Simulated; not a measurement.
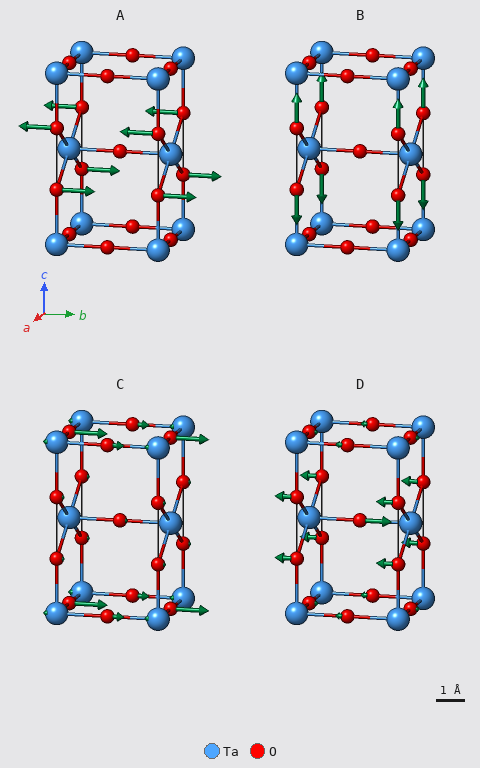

Four optical modes of a crystal of Ta2O5 at the zone centre, in no order. The green arrows are the displacements of the atoms (eigenvector over the root of the mass), of arbitrary overall length and sign. The picture is a ball-and-stick view of the cell of the calculation, seen slightly off an axis.

All numbers below come from DFT r2SCAN, scalar-relativistic, plane waves, PAW. Set-up: plane-wave cutoff 500 eV; k-point mesh 8 × 8 × 4; occupations gaussian; smearing width 0.05 eV; no spin polarisation.

Frequencies are those without the non-analytic (LO–TO) term.

Rank the modes by frequency, softest first.

C (272i cm⁻¹), A (314 cm⁻¹), D (443 cm⁻¹), B (786 cm⁻¹). C, B₂u: The Ta (1d) atoms hardly move; the O (1b) and O (1e) and O (2q) and O (1h) sublattices move against the Ta (1a) sublattice, along b; the kinetic energy is shared as O 83 %, Ta 17 %. A, B₃g: The Ta (1d) and Ta (1a) and O (1h) and O (1e) and O (1b) atoms stay at rest; all motion is along b; atoms of one kind move against one another, with no net shift of their sublattice; the O–Ta bond lengths don't change to first order, so for these it is a bending, tilting or sliding motion. D, B₂u: The Ta (1d) and Ta (1a) atoms hardly move; the O (1h) and O (1b) sublattices move against the O (2q) and O (1e) sublattices, along b; it stretches the O–Ta bonds (1.93 Å). B, A_g: The Ta (1d) and Ta (1a) and O (1h) and O (1e) and O (1b) atoms stay at rest; all motion is along c; atoms of one kind move against one another, with no net shift of their sublattice. Not drawn: 3 imaginary levels (387i cm⁻¹, 296i cm⁻¹, 128i cm⁻¹), so the structure is unstable.

Time and hardware: the r2SCAN phonon run behind this took 3.1 min of wall time on 2 threads of virtual AMD Turin (Zen 5), with a peak memory of 0.99 GiB. Command: `dft run input.yaml --threads 2 --pin off --max-ram 5120MiB --backend cpu --events-out ev --progress --plain --runs-dir out`. The host was shared, and the program was a development build.
